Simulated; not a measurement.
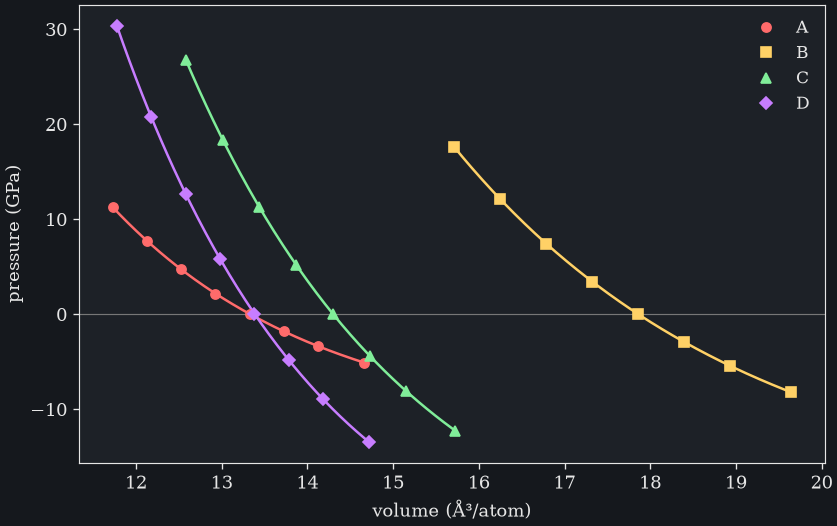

Plotted: pressure against volume, with one curve for each compound, for BaMoO₃, KMgF₃, Sc₃InN and SrHfO₃ (all in space group Pm-3m (No. 221)). The labels are replaced by letters.

Calculation: third-order Birch-Murnaghan fit to density functional energies at scaled volumes of the given relaxed cell, shape and atoms relaxed at each volume (as far as symmetry leaves them free); energies count from the fitted minimum; plane waves with PAW datasets, Γ-centred k mesh. Level: PBE, no spin polarisation.

```tsv
setting	value
wave cutoff	420 eV
occupations	Gaussian
```

Q: Which letter stands for which compound?

A: A: KMgF3; B: Sc3InN; C: SrHfO3; D: BaMoO3.

Caveats: no spin polarisation, a magnetic state may lie lower (Sc3InN, BaMoO3).

Time and hardware: 32 of the runs behind this (inputs of 5 atoms) took 2.1 to 32 s of wall time each (median 4.5 s), on one thread of various Arm Neoverse and Intel Xeon processors. The hosts were shared with other jobs. The program was a development build.
